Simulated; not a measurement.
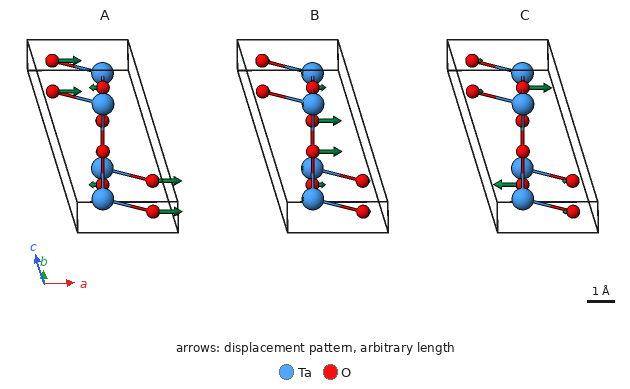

Modes of solid Ta2O5, space group P2/m (No. 10), at the zone centre. Displacements are drawn as green arrows; their common scale and sign are arbitrary. The picture is a ball-and-stick view of the cell of the calculation, seen from a free direction.

The calculation used DFT PBEsol, scalar-relativistic, plane waves, PAW.

Frequencies are those without the non-analytic (LO–TO) term.

> Give the symmetry species and the selection rules of each.

A is B_u, infrared-active by symmetry (522 cm⁻¹). B is B_u, infrared-active by symmetry (203 cm⁻¹). C is A_g, Raman-active by symmetry (158 cm⁻¹). The crystal has a centre of inversion, so no mode is both.

Timing: the PBEsol phonon run behind this took 81 s (wall time) on 2 threads of AMD EPYC 9R45 (Zen 5), with a peak memory of 0.75 GiB. The host was shared with other jobs. The program was a development build.
